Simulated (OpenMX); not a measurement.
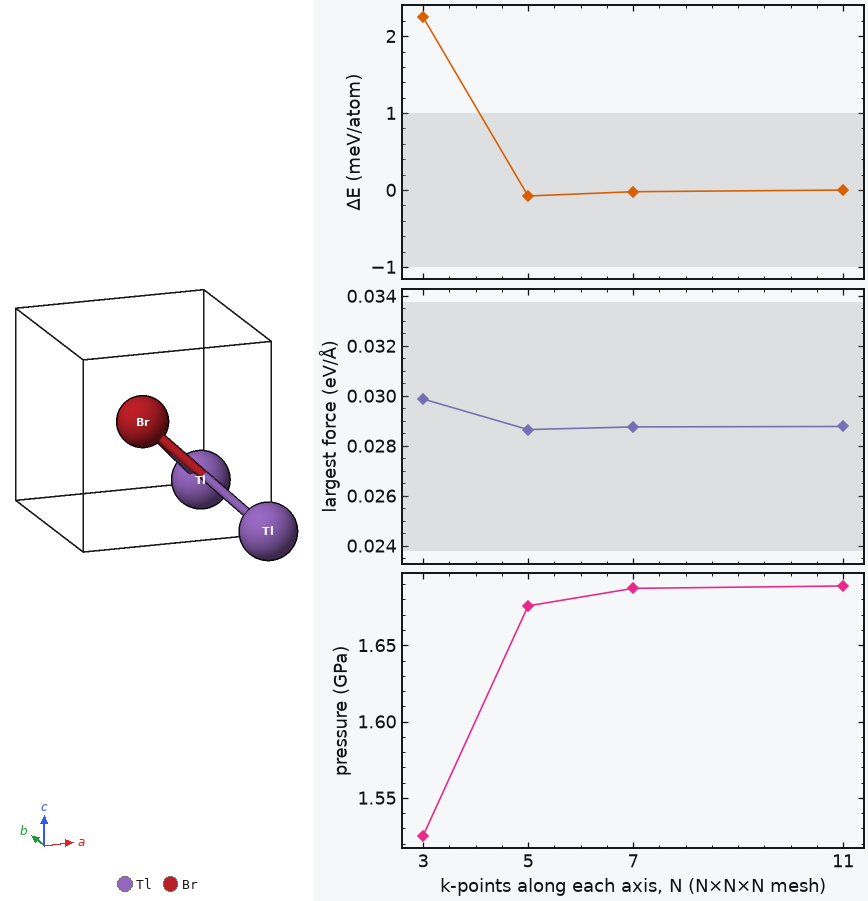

Beside the plot: the structure.

One cell, run at 4 values of the k-point mesh.
- system: TlBr (P1, 2 atoms in the cell)
- method: Kohn-Sham DFT of a periodic cell, PBE, OpenMX 2013 PBE set in OpenMX 3.8.5; Fermi–Dirac smearing of 0.05 eV
ΔE is the free energy less its value at the densest setting, 11×11×11.
Dashed lines or grey bands mark the tolerance: 1 meV/atom and 0.005 eV/Å.

### From which setting is the free energy converged to 1 meV/atom?

The free energy is within 1 meV/atom of the densest setting's value from 5×5×5 on. It is off by +2.2 meV/atom at 3×3×3. The system has a gap, so the error falls steeply with the mesh.

### And the largest force, to 0.005 eV/Å?

The largest force is within 0.005 eV/Å of the densest setting's value at every setting shown, 3×3×3 included. The largest deviation is 0.001 eV/Å.

### And the pressure, to 0.1 GPa?

The pressure is within 0.1 GPa of the densest setting's value from 5×5×5 on. It is 1.53 GPa at 3×3×3 and 1.69 GPa at 11×11×11.

Run times: 4 timed runs behind this (PBE single point; inputs of 2 atoms) took 84 s to 2.3 min of wall time each, on one thread of Arm Neoverse V2. Launch command: `openmx TlBr.dat -nt 1 > TlBr.std`. The hosts were shared, so the times are rough.
